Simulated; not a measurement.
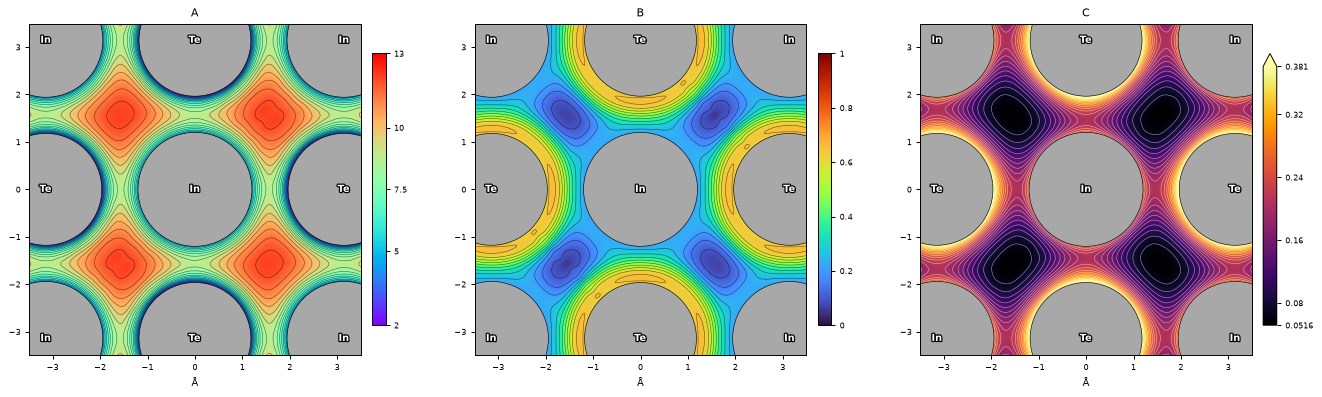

InTe: 3 fields on the (010) plane of the conventional cell, with unlabelled colour scales. Grey discs cover the atomic cores.

Space group Fm-3m; computed without spin polarisation.

Method: DFT PBE, scalar-relativistic, plane waves, PAW.

```cif
data_structure
_symmetry_space_group_name_H-M 'P 1'
_symmetry_Int_Tables_number 1
_cell_length_a 6.2852
_cell_length_b 6.2852
_cell_length_c 6.2852
_cell_angle_alpha 90.000
_cell_angle_beta 90.000
_cell_angle_gamma 90.000
_cell_volume 248.29
loop_
_atom_site_label
_atom_site_type_symbol
_atom_site_fract_x
_atom_site_fract_y
_atom_site_fract_z
_atom_site_occupancy
In1 In 0.00000 0.50000 0.50000 1
In2 In 0.50000 0.00000 0.50000 1
In3 In 0.50000 0.50000 0.00000 1
In4 In 0.00000 0.00000 0.00000 1
Te1 Te 0.50000 0.50000 0.50000 1
Te2 Te 0.00000 0.00000 0.50000 1
Te3 Te 0.00000 0.50000 0.00000 1
Te4 Te 0.50000 0.00000 0.00000 1
```

Q: Which field does each panel show? The fields are: electron localisation function, electrostatic potential energy of an electron and valence pseudo-density.

A: Panel A: electrostatic potential energy of an electron (low next to the atoms, rising into the space between them). Panel B: electron localisation function. Panel C: valence pseudo-density. From the grid: In–Te (3.14 Å): ρ is about 0.22 e/Å³ halfway; the ELF peaks at about 0.65 in the valence shell of Te, 1.3 Å from its nucleus, and drops to about 0.20 between the two atoms.

Cost: a run of the PBE cell relaxation behind this (2 atoms in its input) took 16 s on one thread of Arm Neoverse V2, with a peak memory of 0.38 GiB. Launch command: `dft run input.yaml --threads 1 --pin off --max-ram 2560MiB --backend cpu --events-out ev --progress --plain --runs-dir out`. The host was shared, so the time is rough. The program was a development build.
